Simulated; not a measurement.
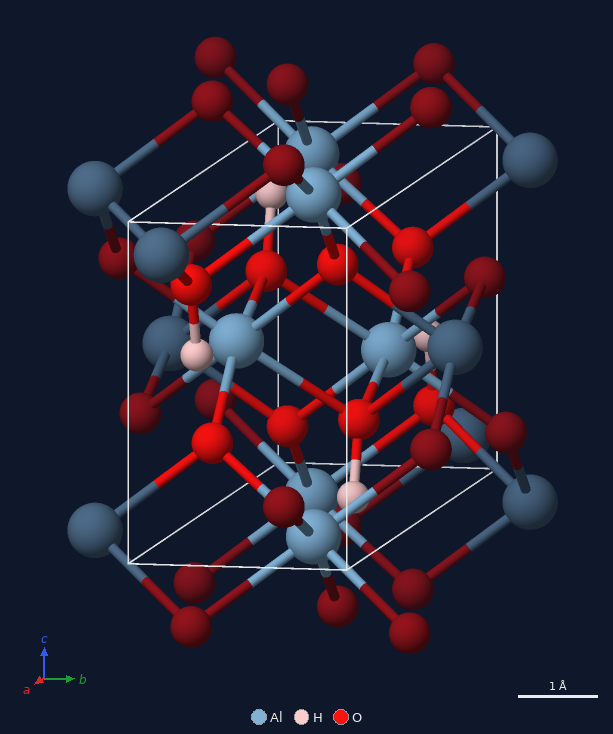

Structure drawing (ball-and-stick), viewed slightly off an axis. The wireframe shows the conventional unit cell. Atoms just outside the outline that bond to atoms inside are added, in fainter colours.

The cell measures a = 9.43 Å, b = 2.85 Å, c = 4.40 Å, α = 90.00°, β = 90.00°, γ = 90.00°.

Pairs joined by sticks: Al–O up to 2.42 Å, H–O up to 1.27 Å (cut-off distances).

The composition is AlHO2.

Determine the space group.

Answer. Pnma (No. 62), with Al on 4c, H on 4c, O on 4c and O on 4c.

To which atoms is each Al bonded?

Answer. Six O in a distorted octahedral arrangement at about 1.9 to 2.0 Å.

Give the coordination environment of H.

Answer. One O at about 1.0 Å.

What is the topology of the bonding, in broad terms?

Answer. The bonds build a three-dimensional framework.

It goes back to a structure as deposited in the Crystallography Open Database. Earlier steps of the study may have refined or changed the cell and positions. It was set up as input for a calculation with the program.

Timing: the run behind this (16 atoms in its input) lasted 1.3 s of wall time on one thread of Arm Neoverse V1. The command was `dft run input.yaml --threads 1 --pin off --max-ram 2560MiB --backend cpu --events-out ev --progress --plain --runs-dir out`. The host was shared, so the time is rough. The program was a development build.
